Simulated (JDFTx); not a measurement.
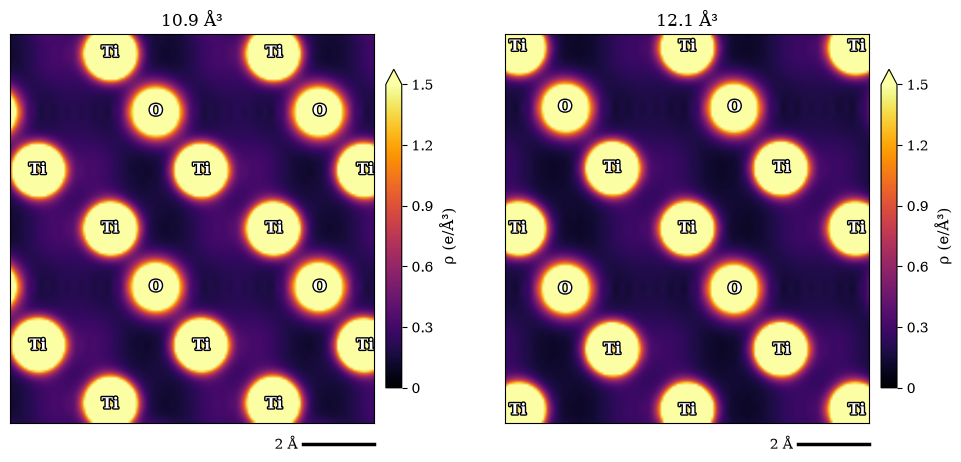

Ti2O. The valence charge density (pseudo) of cells scaled evenly to different volumes (given per atom above each panel), on the (110) plane of each (indices in the axes of the cell below), at one length scale and on one colour scale.

These are results of Kohn-Sham DFT of a periodic cell, PBE, PseudoDojo-SR-PBE-0.5-standard (JDFTx), not measurements.

The largest cell:

```
Ti O
1.0
     2.95782    0.00000    0.00000
    -1.47891    2.56155    0.00000
     0.00000    0.00000    4.77502
Ti O
2 1
Cartesian
  0.0000 1.7077 3.4440
  1.4789 0.8538 1.3310
  0.0000 0.0000 0.0000
```

| volume (Å³/atom) | Ti–O contact in the plane (Å) | ρ at its midpoint (e/Å³) | pressure (GPa) | 
| --- | --- | --- | --- |
| 10.90 | 2.093 | 0.480 | 27.7 | 
| 11.13 | 2.108 | ? | ? | 
| 12.06 | 2.165 | 0.405 | 3.3 | 

**What values belong in the row with question marks?**

Over the known rows ln ρ falls by 2.36 per Å of Ti–O distance (the line through the two), which gives 0.463 e/Å³ at 2.108 Å; the calculation gives 0.464 e/Å³. For the pressure, a straight line in volume between the neighbouring rows gives 22.9 GPa; the calculation gives 21.8, lower because pressure rises ever faster on compression.

Run times: 3 timed runs behind this (PBE equation of state; inputs of 3 atoms) took 4.6 to 9 min of wall time each, on one thread of Arm Neoverse V1. Launch command: `jdftx -c 1 -i Ti2O.in -o Ti2O.out`. The hosts were shared with other jobs.
